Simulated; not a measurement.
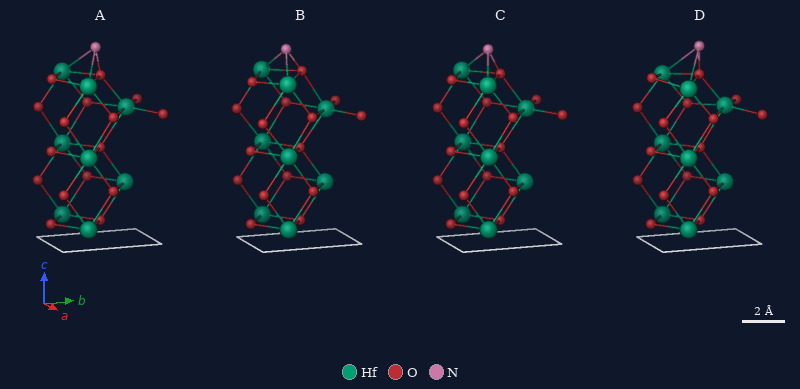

4 geometries from one constrained relaxation of a slab of composition Hf5NO10 (cut from the Fm-3m phase), in shuffled order. A ball-and-stick model of the cell of the calculation, outlined in the plane, without the vacuum (origin shifted), seen slightly off an axis.

Case: N put at a top O site. The slab is the (1 1 0) face of HfO2 with N on it. 6 atoms are held fixed.

All numbers below come from DFT PBEsol, scalar-relativistic, plane waves, PAW. (plane-wave cutoff 420 eV; k-point mesh 8 × 5 × 1; occupations gaussian; smearing width 0.05 eV; collinear spin; dipole correction; atoms relaxed in a fixed cell; force threshold 0.03 eV/Å; at most 70 steps)

**Put them in the order of the run, from the start to the converged end.**

D, A, C, B. They are steps 0, 1, 3, 8, at +1.419 eV per cell of the calculation, +0.634 eV per cell of the calculation, +82.3 meV per cell of the calculation relative to the last. The N atom moves most: 0.68 Å at 81° to the normal (−c side). By element the largest moves are N 0.68 Å, Hf 0.22 Å, O 0.20 Å. The cell doesn't change. Among the contacts that change: Hf–N 2.708 → 2.293 Å, Hf–Hf 3.380 → 3.626 Å, Hf–O 2.092 → 2.319 Å, Hf–O 2.013 → 2.224 Å. Bond angles that change, for instance: Hf–O–N 141.2° → 176.5°, Hf–O–N 96.9° → 73.4°, Hf–N–Hf 82.4° → 102.1°. The energy falls by 1.419 eV per cell of the calculation in 8 geometry steps. Largest force component left free by the constraints: 3.2 eV/Å at the start, 0.017 eV/Å at the end. The run took 16 min on 2 threads of Intel(R) Xeon(R) Platinum 8259CL CPU @ 2.50GHz (Skylake/Cascade Lake), on a shared host, peak memory 1.9 GiB.

Limits of the set-up: the periodic images lie only 3.6 Å apart, so the values are limited by the cell's size.
